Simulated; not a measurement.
**W$_{8}$BS$_{16}$: single-point calculation (part 2 of 2)**

W$_{8}$BS$_{16}$ (defect cell, 25 atoms in the cell); DFT, PBE, dispersion d3bj, plane waves, PAW, spin-polarised; cutoff 420 eV, 3×3×2 k-mesh, Gaussian smearing of 0.01 eV, collinear spins. The structure derives from a Materials Project entry. Some settings of this run were made unusual or wrong on purpose.

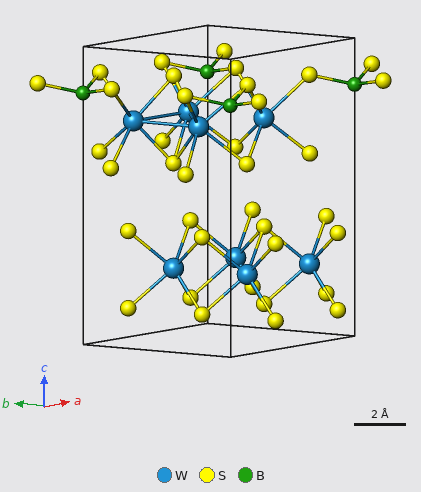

**Figure 1.** The input geometry (ball-and-stick view of the cell of the calculation, seen at an oblique angle; bonded neighbours outside the cell are drawn too). An atom can appear more than once, as a periodic image.

## Output, continued
```
--- Forces (eV/Å), atoms counted from 1 ---
  atom   1  W     -0.00004487     0.00003354    -0.00003770
  atom   2  W      0.00002102     0.00010293     0.00001644
  atom   3  W      0.00002604    -0.00002619     0.00001899
  atom   4  W      0.00000848    -0.00007979    -0.00003590
  atom   5  W     -0.00017144     0.00023329    -0.00021988
  atom   6  W      0.00032966    -0.00014694    -0.00009307
  atom   7  W     -0.00032850    -0.00020920    -0.00016612
  atom   8  W     -0.00041009     0.00049119     0.00060021
  atom   9  S     -0.00024943    -0.00089997     0.00000364
  atom  10  S     -0.00062516     0.00071896    -0.00035406
  atom  11  S      0.00093250     0.00036407     0.00000804
  atom  12  S      0.00009313    -0.00013381     0.00003416
  atom  13  S      0.00001346     0.00004906    -0.00000695
  atom  14  S     -0.00003154     0.00002945     0.00004187
  atom  15  S     -0.00001674    -0.00006444     0.00002534
  atom  16  S     -0.00002978    -0.00001217     0.00001894
  atom  17  S     -0.00020068     0.00012096    -0.00003520
  atom  18  S     -0.00023345     0.00002890    -0.00017809
  atom  19  S     -0.00022329    -0.00006173     0.00009654
  atom  20  S      0.00019355    -0.00008165    -0.00004117
  atom  21  S     -0.00002229    -0.00000750     0.00002564
  atom  22  S      0.00008054     0.00000018     0.00012695
  atom  23  S     -0.00005447    -0.00000818    -0.00002370
  atom  24  S      0.00002385     0.00000821     0.00004843
  atom  25  B      0.00091987    -0.00044945     0.00012045
  max |Σ_I F_I| component: 6.20e-6 eV/Å
--- Band table (eV; the first three rows and the last of 18) ---
  k-point 0 ↑: bands = ["-62.2933", "-62.1786", "-62.1620", "-62.1573", "-62.1563", "-62.1474", "-62.1119", "-62.1011", "-26.7588", "-26.7324", "-26.7127", "-26.6636", "-26.6632", "-26.6612", "-26.5563", "-26.4894", "-26.4845", "-26.4580", "-26.4576", "-26.4180", "-26.4153", "-26.4144", "-26.4141", "-26.4088", "-26.3841", "-26.3840", "-26.3816", "-26.2969", "-26.2967", "-26.2792", "-26.1629", "-26.1545", "-4.0387", "-3.1892", "-2.1350", "-1.9859", "-1.9480", "-1.5214", "-1.1007", "-0.9842", "-0.9840", "-0.9691", "-0.8221", "-0.7770", "-0.7740", "-0.7003", "-0.6617", "-0.6492", "2.7780", "4.4691", "4.7069", "4.7274", "5.0689", "5.1368", "5.1401", "5.4017", "5.8069", "5.8246", "5.8783", "6.2940", "6.2945", "6.3069", "6.8316", "6.8386", "6.9564", "7.3294", "7.3526", "7.5706", "7.5918", "7.6225", "8.1573", "8.2712", "8.2875", "8.2885", "8.2917", "8.5947", "8.8292", "8.8559", "8.8854", "8.8858", "9.1784", "9.1785", "9.2834", "9.4218", "9.4239", "9.5328", "9.7636", "9.7696", "9.9386", "10.1307", "10.1320", "10.1592", "10.3718", "10.3934", "10.4802", "10.4927", "10.4960", "10.6549", "10.6581", "10.7216", "10.7833", "10.7866", "11.4205", "12.1750", "12.9867", "13.4075", "13.4713", "13.8728", "13.8833", "14.4039", "14.4151", "14.4995", "14.6457", "14.6472", "14.6903", "14.6903", "14.6951", "14.7442", "14.7453", "14.8109", "14.8127", "14.9201", "14.9328", "15.1118", "15.1635", "15.2185", "15.2198", "15.5409", "15.6606", "15.6665", "15.8091", "15.9193"]
  k-point 1 ↑: bands = ["-62.2931", "-62.1743", "-62.1644", "-62.1585", "-62.1570", "-62.1469", "-62.1119", "-62.1018", "-26.7301", "-26.6865", "-26.6576", "-26.6179", "-26.6161", "-26.5734", "-26.5494", "-26.5063", "-26.4909", "-26.4705", "-26.4675", "-26.4336", "-26.4316", "-26.4298", "-26.4293", "-26.4195", "-26.4165", "-26.4150", "-26.3904", "-26.3617", "-26.3185", "-26.2847", "-26.1992", "-26.1690", "-3.7099", "-2.7469", "-2.4817", "-1.9866", "-1.8379", "-1.6674", "-1.3661", "-1.2092", "-1.1133", "-1.0101", "-0.9740", "-0.9238", "-0.8120", "-0.7693", "-0.6769", "-0.6297", "3.4724", "4.9538", "5.2089", "5.2819", "5.6116", "5.6380", "5.7035", "5.8803", "6.0279", "6.0623", "6.2373", "6.3134", "6.3655", "6.5532", "6.8134", "6.8297", "7.0125", "7.1908", "7.2544", "7.4788", "7.5751", "7.6046", "7.8240", "7.8948", "8.0138", "8.0266", "8.1318", "8.4344", "8.4954", "8.6157", "8.6640", "8.7354", "8.7891", "8.8629", "8.9646", "9.1117", "9.3132", "9.3149", "9.4547", "9.5080", "9.5355", "9.6265", "9.6634", "9.7862", "9.8656", "10.0911", "10.0984", "10.1959", "10.3816", "10.4683", "10.5032", "10.5552", "11.0892", "11.0943", "11.1661", "11.3994", "12.2384", "13.0567", "13.2174", "13.7079", "13.8763", "14.0457", "14.1316", "14.2109", "14.3211", "14.3691", "14.3774", "14.4425", "14.4717", "14.5733", "14.7666", "14.8323", "14.8883", "14.9866", "15.0017", "15.1563", "15.1630", "15.3536", "15.4191", "15.4567", "15.5471", "15.6386", "15.7618", "15.7962"]
  k-point 2 ↑: bands = ["-62.2931", "-62.1743", "-62.1644", "-62.1585", "-62.1570", "-62.1469", "-62.1119", "-62.1018", "-26.7301", "-26.6866", "-26.6576", "-26.6179", "-26.6161", "-26.5734", "-26.5494", "-26.5063", "-26.4909", "-26.4705", "-26.4675", "-26.4336", "-26.4315", "-26.4298", "-26.4293", "-26.4195", "-26.4165", "-26.4150", "-26.3904", "-26.3617", "-26.3185", "-26.2847", "-26.1992", "-26.1690", "-3.7099", "-2.7457", "-2.4835", "-1.9868", "-1.8353", "-1.6730", "-1.3514", "-1.2149", "-1.1218", "-1.0106", "-0.9792", "-0.9164", "-0.8102", "-0.7679", "-0.6777", "-0.6306", "3.4729", "4.9485", "5.2076", "5.2719", "5.5839", "5.6686", "5.7616", "5.8703", "6.0231", "6.0683", "6.2366", "6.3090", "6.3339", "6.5015", "6.7998", "6.8669", "7.0746", "7.2325", "7.2629", "7.4320", "7.4749", "7.5745", "7.8581", "7.9147", "7.9695", "8.1383", "8.2393", "8.3422", "8.4390", "8.6005", "8.6562", "8.7195", "8.8445", "8.9203", "8.9445", "9.0590", "9.2779", "9.3151", "9.4294", "9.5160", "9.5816", "9.5902", "9.7025", "9.8498", "9.8550", "10.0712", "10.1001", "10.2088", "10.3422", "10.4407", "10.5074", "10.6340", "11.0660", "11.0957", "11.1008", "11.4321", "12.2327", "13.0656", "13.2177", "13.7393", "13.8814", "14.0386", "14.0638", "14.2347", "14.2654", "14.3288", "14.4424", "14.5269", "14.5307", "14.6311", "14.7141", "14.7321", "14.8245", "15.0147", "15.0477", "15.1432", "15.1773", "15.3206", "15.4194", "15.4533", "15.6163", "15.6393", "15.7200", "15.7644"]
  k-point 8 ↓: bands = ["-62.2407", "-62.1742", "-62.1634", "-62.1592", "-62.1556", "-62.1435", "-62.1056", "-62.0904", "-26.7192", "-26.6742", "-26.6183", "-26.6151", "-26.5915", "-26.5723", "-26.4942", "-26.4669", "-26.4657", "-26.4536", "-26.4495", "-26.4328", "-26.4312", "-26.4282", "-26.4172", "-26.4141", "-26.4132", "-26.4038", "-26.3893", "-26.3617", "-26.3183", "-26.2789", "-26.2020", "-26.1520", "-3.6826", "-2.7437", "-2.4938", "-1.9436", "-1.8317", "-1.6721", "-1.3497", "-1.2142", "-1.1170", "-1.0095", "-0.9771", "-0.9146", "-0.7968", "-0.7691", "-0.6697", "-0.6355", "3.5301", "4.9705", "5.2204", "5.2810", "5.5860", "5.6691", "5.7642", "5.8810", "6.0462", "6.0682", "6.2386", "6.3103", "6.3360", "6.5134", "6.8208", "6.8725", "7.0805", "7.2373", "7.2837", "7.4390", "7.4851", "7.5834", "7.8594", "7.9230", "7.9815", "8.1465", "8.2618", "8.3506", "8.4409", "8.6007", "8.6586", "8.7381", "8.8581", "8.9284", "8.9439", "9.0699", "9.3034", "9.3157", "9.4333", "9.5191", "9.5961", "9.6064", "9.7108", "9.8565", "9.8674", "10.0886", "10.1004", "10.2112", "10.3484", "10.4417", "10.5126", "10.6687", "11.0874", "11.0972", "11.1051", "11.4361", "12.2750", "13.1139", "13.2551", "13.7609", "13.8932", "14.0625", "14.0836", "14.2442", "14.2749", "14.3305", "14.4437", "14.5302", "14.5359", "14.6626", "14.7275", "14.7463", "14.8419", "15.0154", "15.0616", "15.1520", "15.1959", "15.3240", "15.4217", "15.4725", "15.6275", "15.6473", "15.7405", "15.7869"]
```

## What the run reported

```json
{"quantity": "outcome", "value": "converged"}
{"quantity": "electrons treated", "value": "211"}
{"quantity": "free energy", "value": "−97693.4705 eV"}
{"quantity": "Fermi energy", "value": "13.035 eV"}
{"quantity": "gap on the k-point mesh", "value": "none (metallic)"}
{"quantity": "net moment of the cell", "value": "0.33 μB"}
{"quantity": "integrated absolute moment", "value": "0.38 μB"}
{"quantity": "largest force (length of the vector)", "value": "0.001 eV/Å"}
{"quantity": "hardware", "value": "4 threads of Oxide Virtual Turin-like (Zen 5), 32 GiB of memory available, shared host"}
{"quantity": "wall time", "value": "55 s (CPU time 3.3 min)"}
{"quantity": "peak memory", "value": "1.8 GiB"}
```

A setting was made wrong on purpose: a spin that needn't suit the system (`magnetization`). The run converged; whether the setting changed the result can't be told without a sound run beside it. Notes on the run: no lower state was ruled out.
